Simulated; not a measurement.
# WC: what the fields show

```cif
data_structure
_symmetry_space_group_name_H-M 'P 1'
_symmetry_Int_Tables_number 1
_cell_length_a 3.0864
_cell_length_b 3.0864
_cell_length_c 8.8165
_cell_angle_alpha 90.000
_cell_angle_beta 98.049
_cell_angle_gamma 90.000
_cell_volume 83.16
loop_
_atom_site_label
_atom_site_type_symbol
_atom_site_fract_x
_atom_site_fract_y
_atom_site_fract_z
_atom_site_occupancy
W1 W 0.10000 0.25000 0.12500 1
W2 W 0.70000 0.75000 0.37500 1
W3 W 0.30000 0.25000 0.62500 1
W4 W 0.90000 0.75000 0.87500 1
C1 C 0.60000 0.75000 0.12500 1
C2 C 0.20000 0.25000 0.37500 1
C3 C 0.80000 0.75000 0.62500 1
C4 C 0.40000 0.25000 0.87500 1
```

Space group P2₁/m; a cell that goes back to a database of computed crystals (as listed there, or changed since), not necessarily the ambient phase; not relaxed (largest force 1.4 eV/Å); computed pressure about 2 GPa in this cell.

The calculation used DFT r2SCAN, scalar-relativistic, plane waves, PAW.

The density is the valence pseudo-density of a PAW calculation; it isn't the true density close to the nuclei.

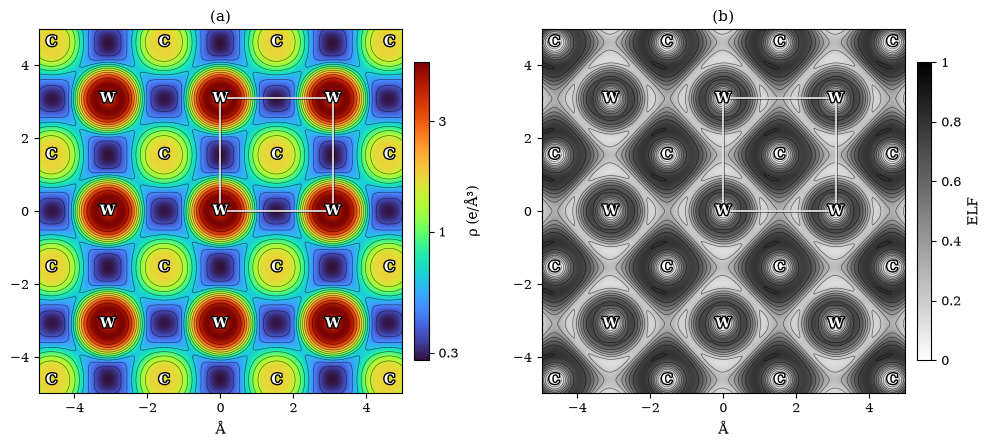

Figure 1. (a) valence electron density; (b) ELF on the (001) plane of the conventional cell.

Question: Describe what can be read from this map.

Answer:
- Atoms in the plane: W and C.
- W–C (2.18 Å): ρ is about 0.64 e/Å³ halfway; the ELF peaks at about 0.75 in the valence shell of C, 0.7 Å from its nucleus, and is about 0.25 at the midpoint.
- Between the atoms the lowest density in this plane is 0.28 e/Å³.
- The features right at W lie inside the PAW spheres, where the map follows smoothed inner orbitals and isn't to be read closely.

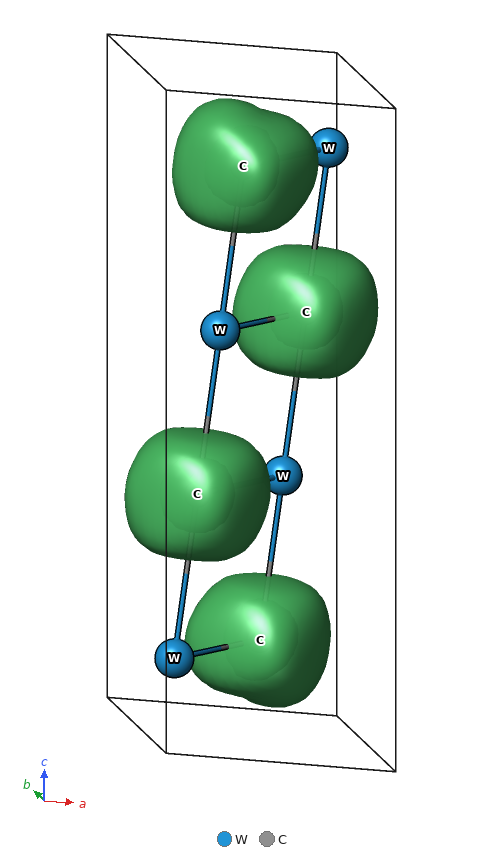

Figure 2. Isosurface of the electron localisation function at 0.65 (green), seen slightly off an axis. Core shells and regions of very low density are left out. Sticks mark near contacts.

Question: Where are the electrons localised?

Answer: The ELF exceeds this value in four regions wrapped around C (the valence shell of each), counted in one cell of 8 atoms. Any copies at cell faces, edges or corners count once. Along the contacts the grid gives the following. W–W (2.69 Å): the ELF is about 0.50 at the midpoint.

Question: Metal or insulator at this level of theory?

Answer: It is gapless in this calculation (a metal or semimetal).

Run time: the r2SCAN single point behind this (8 atoms in its input) needed 1.9 min of wall time on 2 threads of Intel Xeon Platinum 8488C (Sapphire Rapids), with a peak memory of 2.1 GiB. The command was `dft run input.yaml --threads 2 --pin off --max-ram 5120MiB --backend cpu --events-out ev --progress --plain --runs-dir out`. The host was shared, so the time is rough. The program was a development build.
